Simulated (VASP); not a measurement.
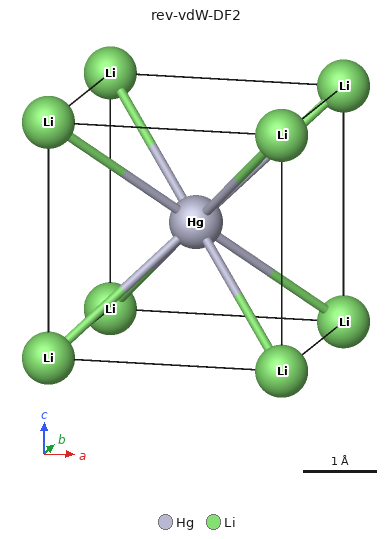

Solid LiHg (set up in Pm-3m), relaxed (cell and atoms) with several functionals. The picture shows the result with rev-vdW-DF2. Style: ball-and-stick. Shown: the cell of the calculation, slightly off an axis.

Computed with VASP 6.6.1: VASP PAW PBE potentials, recommended; VASP PAW LDA potentials, recommended (each functional with its own set). Settings: plane-wave cutoff 600 eV; k-point mesh 8 × 8 × 8; occupations fermi-dirac; smearing width 0.05 eV; no spin polarisation.

| functional | volume (Å³/atom) | a (Å) |
| --- | --- | --- |
| rev-vdW-DF2 | 18.270 | 3.318 |
| RPBE | ? | ? |
| revPBE | 19.757 | 3.406 |
| PW91 | 18.891 | 3.356 |
| PBE | 18.851 | 3.353 |
| LDA | 16.461 | 3.205 |
| BLYP | 20.608 | 3.454 |
| optB88-vdW | 18.589 | 3.338 |
| PBEsol | 17.402 | 3.265 |
| vdW-DF-cx | 17.894 | 3.295 |

Question: One row is withheld. What does the calculation give there?

Answer: With RPBE the volume falls between revPBE (19.757) and BLYP (20.608). The calculation gives 20.005 Å³/atom (a = 3.420 Å). Left out of the table: AM05, which met the thresholds at the start cell and never moved. In order of volume: LDA < PBEsol < vdW-DF-cx < rev-vdW-DF2 < optB88-vdW < PBE < PW91 < revPBE < RPBE < BLYP; the spread is 25.2 %.

Time and hardware: 9 timed runs behind this (inputs of 2 atoms) took 68 s to 3.1 min of wall time each (median 89 s), on one MPI rank of Intel Xeon Platinum 8375C (Ice Lake). Among them: PW91 cell relaxation, 68 s; RPBE cell relaxation, 88 s; BLYP cell relaxation, 1.9 min; rev-vdW-DF2 cell relaxation, 3.1 min. Each time covers all that its run computed. The hosts were shared, so the times are rough.
